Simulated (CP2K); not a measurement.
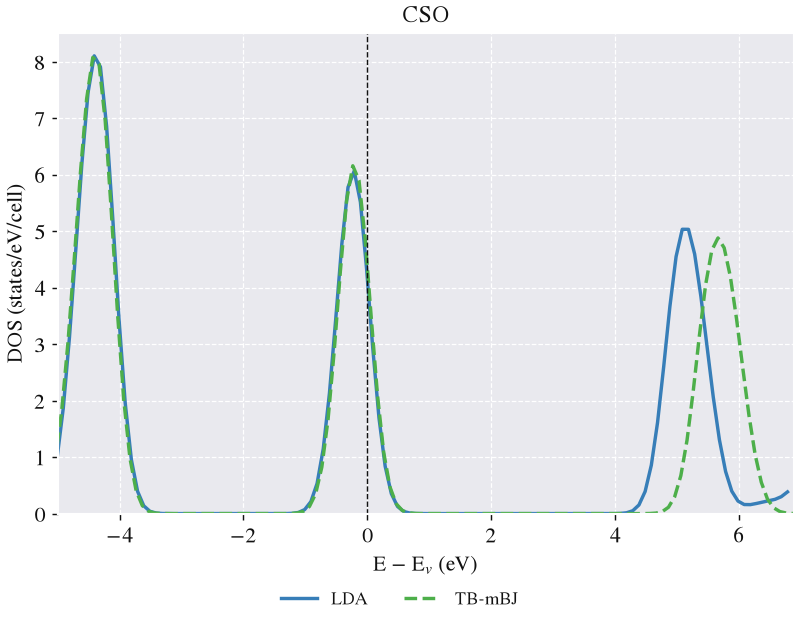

Total densities of states of CSO, space group R3m (No. 160), 3 atoms in the primitive cell (a = 6.588 Å, c = 6.071 Å (hexagonal axes)), by two methods on the same cell. The DOS curves are built from the levels of the k mesh with Gaussians 0.55 eV wide, which also blur the band edges; ripples of that width can come from the mesh. Each is counted from its own valence-band top.

### What changes from one method to the other?

LDA gives a gap of 4.83 eV and TB-mBJ gives a gap of 5.33 eV.

Settings. LDA: GTH_POTENTIALS S GTH-PADE-q6, O GTH-PADE-q6, C GTH-PADE-q4; TZVP-MOLOPT-PBE-GTH basis, no spin polarisation, no spin-orbit coupling, 7×7×7 k mesh, Fermi-Dirac smearing of 0.05 eV (CP2K). TB-mBJ: POTENTIAL_UZH S GTH-PBE-q6, O GTH-PBE-q6, C GTH-PBE-q4; DZVP-MOLOPT-PBE-GTH basis, no spin polarisation, no spin-orbit coupling, 7×7×7 k mesh, Fermi-Dirac smearing of 0.1 eV (CP2K 2026.2).

Gaps are the smallest over all k points computed. The basis of atomic orbitals isn't converged, which shifts gaps and empty levels. The cell comes from a database of computed structures, and whether it is the stable form of this composition wasn't checked. LDA, GGA and most meta-GGA functionals understate gaps. TB-mBJ: this is a model potential without an energy functional, so only levels have meaning. TB-mBJ: the potentials were made for another functional. TB-mBJ: with pseudopotentials the parameter c of TB-mBJ lacks the core density, which can leave the gap too small.

Wall times with 3 atoms in the input: LDA band structure, 12 s on one thread; TB-mBJ band structure, 46 s on 2 threads. They ran on Arm Neoverse V1. Launch command of the longer: `OMP_NUM_THREADS=2 cp2k.psmp -i cso_bands.inp -o cso_bands.out`. Each time covers all that its run computed. The hosts were shared, so the times are rough.
